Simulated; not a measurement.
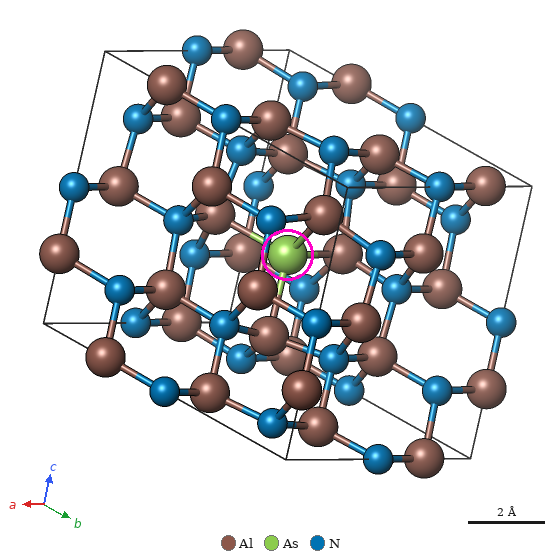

The figure gives a ball-and-stick picture of the atoms, viewed from a general direction. The outline marks the supercell. The host is AlN, in a cell of 32 sites, and the cell carries a charge of +1. A ring marks the defect's site.

**Identify the point defect.**

Arsenic on a nitrogen site (a substitutional impurity). It is bonded to four Al in a tetrahedral arrangement at about 2.3 Å.

The numbers come from DFT PBE, scalar-relativistic, plane waves, PAW, using a kinetic-energy cutoff of 420 eV, 2×2×2 k-points, Gaussian smearing of 0.01 eV, collinear spins.

**Does the defect leave unpaired spin?**

Yes, 1.0 μB in the cell.

The atoms were relaxed in the host's cell with DFT PBE, scalar-relativistic, plane waves, PAW.

The PBE relaxation behind this (32 atoms in its input) took 39 s on 4 threads of Intel Xeon 6975P-C (Granite Rapids), with a peak memory of 1.2 GiB. The machine was shared, so the time is rough. The program was a development build.
